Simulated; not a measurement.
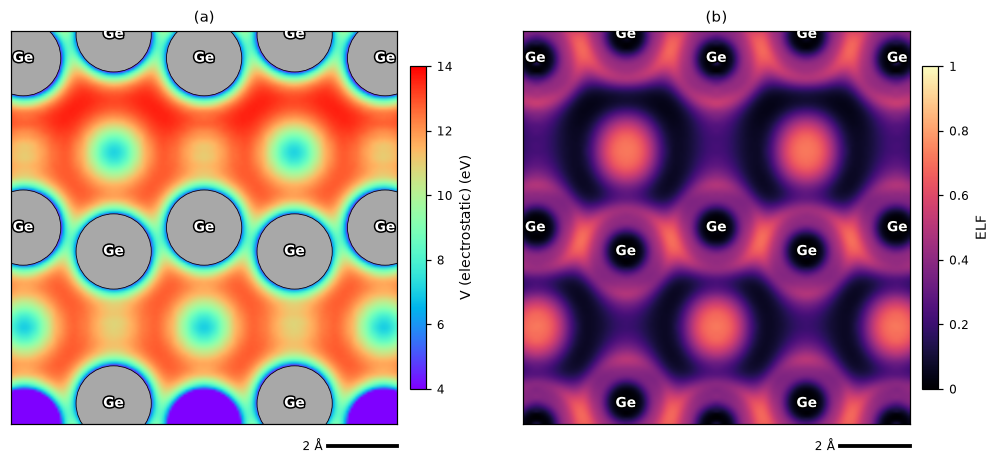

*Ge. (a) electrostatic potential energy of an electron; (b) electron localisation function on the (010) plane of the conventional cell. Grey discs cover the atomic cores in the potential map.*

Space group Cmm2; a cell that goes back to a database of computed crystals (as listed there, or changed since), not necessarily the ambient phase; not relaxed (largest force 0.5 eV/Å).

Theory: DFT r2SCAN, scalar-relativistic, plane waves, PAW.

```yaml
crystal:
  lattice:
    - [5.19827, 0.00000, 0.00000]
    - [0.00000, 5.72347, 0.00000]
    - [0.00000, 0.00000, 10.60335]
  atoms:
    - { symbol: Ge, position: [0.50000, 0.50000, 0.64408] }
    - { symbol: Ge, position: [0.00000, 0.00000, 0.64408] }
    - { symbol: Ge, position: [0.00000, 0.50000, 0.16766] }
    - { symbol: Ge, position: [0.50000, 0.00000, 0.16766] }
    - { symbol: Ge, position: [0.50000, 0.50000, 0.10295] }
    - { symbol: Ge, position: [0.00000, 0.00000, 0.10295] }
    - { symbol: Ge, position: [0.00000, 0.50000, 0.57937] }
    - { symbol: Ge, position: [0.50000, 0.00000, 0.57937] }
    - { symbol: Ge, position: [0.00000, 0.77436, 0.37352] }
    - { symbol: Ge, position: [0.50000, 0.27436, 0.37352] }
    - { symbol: Ge, position: [0.50000, 0.77436, 0.84994] }
    - { symbol: Ge, position: [0.00000, 0.27436, 0.84994] }
    - { symbol: Ge, position: [0.50000, 0.72564, 0.37352] }
    - { symbol: Ge, position: [0.00000, 0.22564, 0.37352] }
    - { symbol: Ge, position: [0.00000, 0.72564, 0.84994] }
    - { symbol: Ge, position: [0.50000, 0.22564, 0.84994] }
```

> Interpret the plot.

The section cuts through Ge sites. Ge–Ge (2.69 Å): the ELF peaks at about 0.70 between the atoms. Outside the cores the potential energy rises away from the atoms and is highest about 2.0 Å from the nearest atoms; its zero is arbitrary.

> Does the calculation make it a metal, or give it a gap?

It is metallic or semimetallic at this level of theory: no gap opens.

Timing: the r2SCAN single point behind this (8 atoms in its input) took 2 min of wall time on 2 threads of Intel Xeon Platinum 8375C (Ice Lake), with a peak memory of 1.5 GiB. Command: `dft run input.yaml --threads 2 --pin off --max-ram 5120MiB --backend cpu --events-out ev --progress --plain --runs-dir out`. The host was shared, so the time is rough. The program was a development build.
